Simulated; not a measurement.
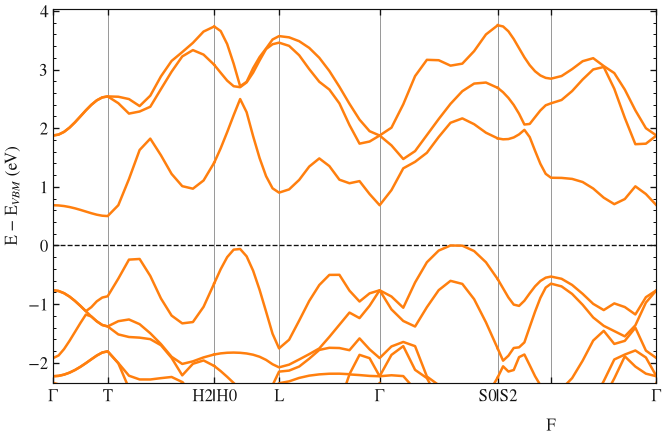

Band structure. Energies are counted from the top of the valence band.

### Which of these calculations gave it?
A. AgBiS₂, space group R-3m, 4 atoms in the cell; PBE
B. LuAs, space group Fm-3m, 2 atoms in the cell, rocksalt type; PBE
C. CsI, space group Fm-3m, 2 atoms in the cell; PBE+SOC
D. AlGaP₂, space group P-4m2, 4 atoms in the cell; LDA

A. The bands leave a gap. The gap along this path is 0.50 eV and indirect, from the valence-band top between Γ and S0 to the conduction-band bottom at T; the smallest direct gap is 1.25 eV, between T and H2. The top valence band spans 1.8 eV and the lowest conduction band 2.0 eV. The direct gaps are 1.45 eV at Γ, 1.37 eV at T and 1.68 eV at F. A rhombohedral lattice: the path Γ–T–H2|H0–L–Γ–S0|S2–F–Γ runs through the special points of its Brillouin zone.

Computed with an electronic-structure code: DFT, PBE, plane waves, PAW, no spin polarisation, 8×8×8 k mesh, Fermi-Dirac smearing of 0.02 eV.

Spin-orbit coupling is left out, which matters for Bi.

Run times: 4 timed runs behind this (inputs of 2 to 4 atoms) took 1.1 to 9.7 s of wall time each, on 2 to 4 threads of various Arm Neoverse and Intel Xeon processors. The hosts were shared with other jobs. The program was a development build.
